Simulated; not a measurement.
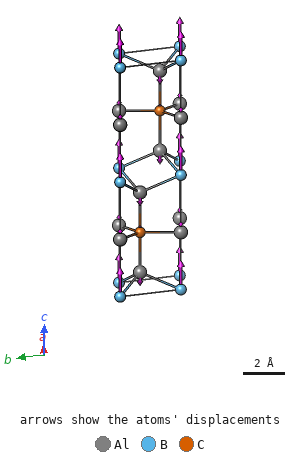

Phonons of a crystal of Al$_{3}$BC, space group P6₃/mmc (No. 194), at the zone centre. The optical levels lie at 79, 157 (×2), 176 (×2), 207, 225 (×2), 276, 351 (×4), 414, 498, 510, 576, 586 (×4), 643 (×4), 703, 808 cm⁻¹. One mode is drawn. The purple arrows give the relative displacements of the atoms. The picture is a ball-and-stick view of the cell of the calculation, seen from a free direction.

All numbers below come from an electronic-structure code, DFT PBE, scalar-relativistic, plane waves, PAW. Settings: plane-wave cutoff 420 eV; k-point mesh 12 × 12 × 4; occupations fixed; no spin polarisation.

Frequencies are those without the non-analytic (LO–TO) term.

To which level does it belong?

Answer. The level at 498 cm⁻¹. This is the A₂u mode, optical level 9 of 15, counted from below (close levels taken together), infrared-active by symmetry. The B and Al (2b) and C sublattices move against the Al (4f) sublattice, along c; the kinetic energy is shared as B 59 %, Al 40 %, C 1 %. Its infrared intensity is 56 (D/Å)²/amu.

Time and hardware: the PBE phonon run behind this needed 24 min (wall time) on one thread of Arm Neoverse V2, with a peak memory of 2.3 GiB. Command: `dft run input.yaml --threads 1 --pin off --max-ram 2560MiB --backend cpu --events-out ev --progress --plain --runs-dir out`. The host was shared, and the program was a development build.
